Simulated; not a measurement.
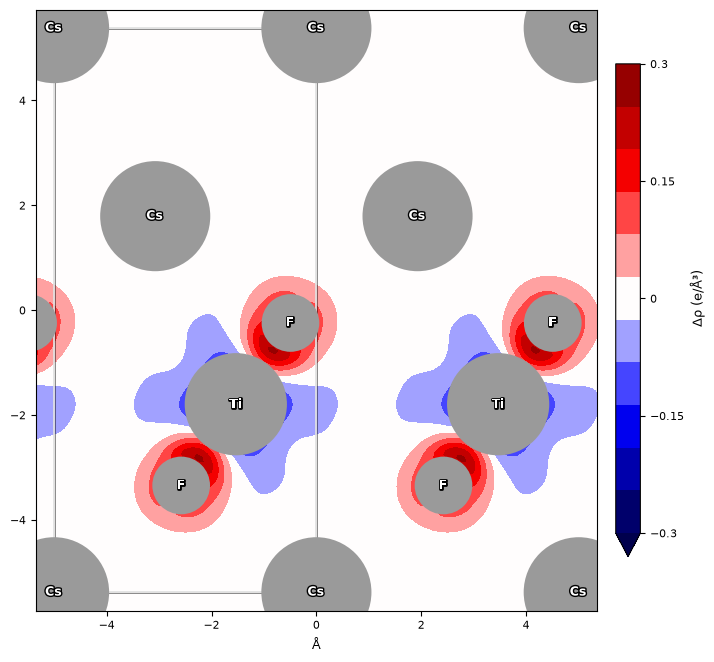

*Cs$_{2}$TiF$_{6}$. Bonding charge density, ρ(crystal) − Σ ρ(neutral atoms): a map on the (110) plane of the conventional cell, with grey discs over the atomic cores. Cores are masked to 1.0 Å (Cs), 1.0 Å (Ti) and 0.6 Å (F).*

Space group P-3m1; not relaxed (largest force 0.6 eV/Å); the calculation finds a residual pressure of about 3 GPa at this fixed cell.

Level of theory: DFT PBE, scalar-relativistic, plane waves, PAW.

Core electrons are frozen (PAW), so the fields are smoothed inside the atomic spheres.

**Describe the bonding charge.**

F–Ti (1.87 Å): Δρ is +0.1 e/Å³ at the midpoint (inside or at the edge of a masked core, so read it with care).
Cs–F (3.16 Å): Δρ is −0.011 e/Å³ at the midpoint, so little or no bond charge builds up halfway.
Over the whole cell, outside the masked cores, the largest gain, 0.25 e/Å³, lies 0.7 Å from a fluorine nucleus and 1.2 Å from a titanium one, and the largest loss lies at the edge of the masked core of Ti.
The rearranged charge, half the integral of |Δρ|, is about 0.21 e an atom.
Bader charges: Cs +0.93, Ti +2.44 and F −0.72 e.

The run behind this (9 atoms in its input) took 2.1 min of wall time on one thread of Arm Neoverse N1, with a peak memory of 0.51 GiB. Launch command: `dft run input.yaml --threads 1 --pin off --max-ram 3072MiB --backend cpu --events-out ev --progress --plain --runs-dir out`. The host was shared, and the program was a development build.
